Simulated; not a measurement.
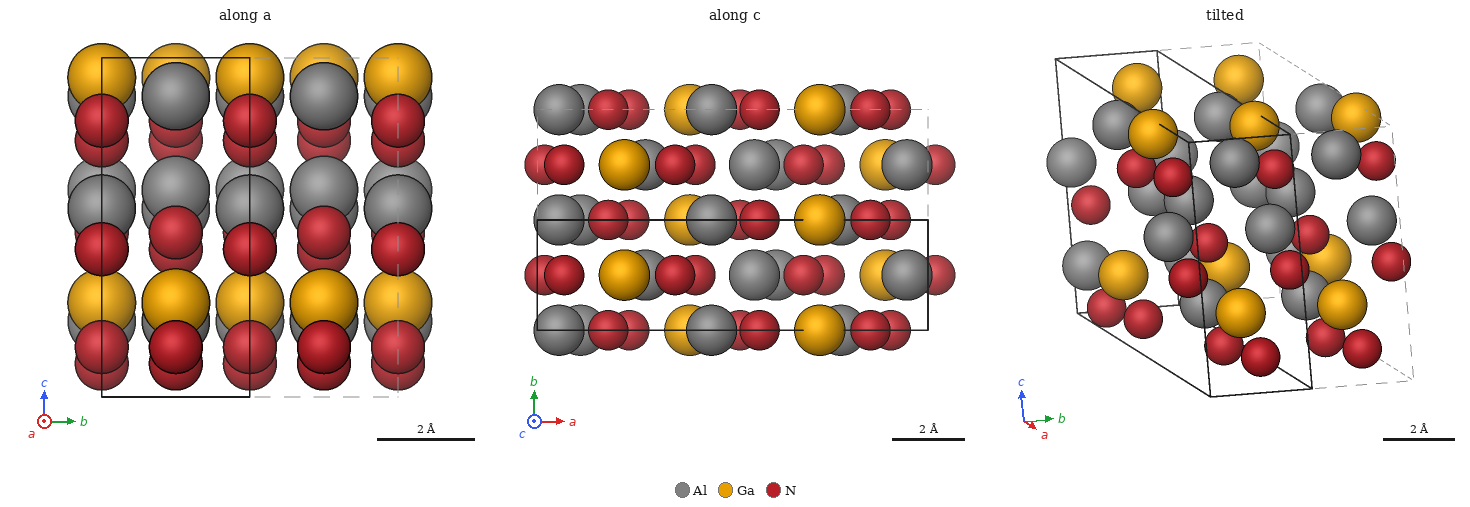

The image is a spheres-only drawing of a crystal, viewed along the a axis, along the c axis and slightly off an axis. Solid lines give the conventional unit cell, repeated here 1×2×1 times. Cell: a = 11.245 Å, b = 3.069 Å, c = 7.265 Å, α = 90.00°, β = 104.81°, γ = 90.00°.

Notes on the structure:

Formula: Al2GaN3. Space group: Cm (No. 8). Lattice: base-centred monoclinic. With Z = 4, the cell contains 8 Al, 4 Ga, 12 N. The neighbours of Al are four N in a tetrahedral arrangement at about 1.8 Å. Each Ga atom is coordinated by four N in a tetrahedral arrangement at about 1.9 Å.

The structure comes from a structure listed in the Materials Project. Later steps of the study changed the cell or its atoms. A calculation with the program used it as input.

At this level of theory the run's own cell isn't at rest (compressed, at 14 GPa), so its distances can differ from those at equilibrium, the more so the softer the solid.

Cost: the run behind this (12 atoms in its input, 2 SCF iterations) needed 2.5 min (wall time) on 2 threads of Intel Xeon at 2.5 GHz (Skylake/Cascade Lake), with a peak memory of 1 GiB. The host was shared, so the time is rough. The program was a development build.
